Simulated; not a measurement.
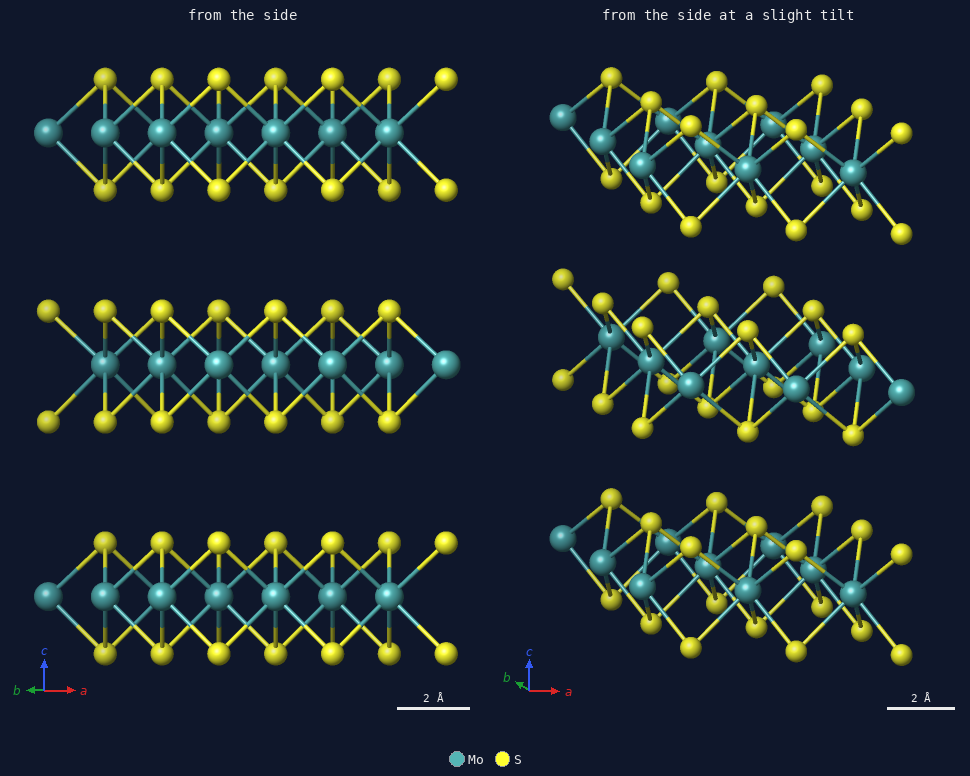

A ball-and-stick picture of a periodic slab, seen from the side and from the side at a slight tilt. The surface normal points up in side views; the vacuum is left out. 3×3 cells are drawn in the plane, with atoms at the edges repeated.

The cell holds 3 Mo, 6 S.

> Give the termination of both faces.

The top face ends in S, the bottom face in S. The two faces are alike.

> How far apart are the outermost atoms along the normal?

About 16 Å from the lowest to the highest atom.

> What is the stacking of atomic planes, top to bottom?

Nine planes: S / Mo / S / S / Mo / S / S / Mo / S.

The structure comes from a structure listed in the Materials Project. The cell was then strained or its atoms displaced on purpose. A calculation with the program used it as input.

At this level of theory the run's own cell isn't at rest (force components up to 1.6 eV/Å), so its distances can differ from those at equilibrium, the more so the softer the solid.

Run time: the r2SCAN single point behind this (9 atoms in its input) took 23 s (wall time) on 2 threads of virtual AMD Turin (Zen 5), with a peak memory of 1 GiB. The host was shared with other jobs. The program was a development build.
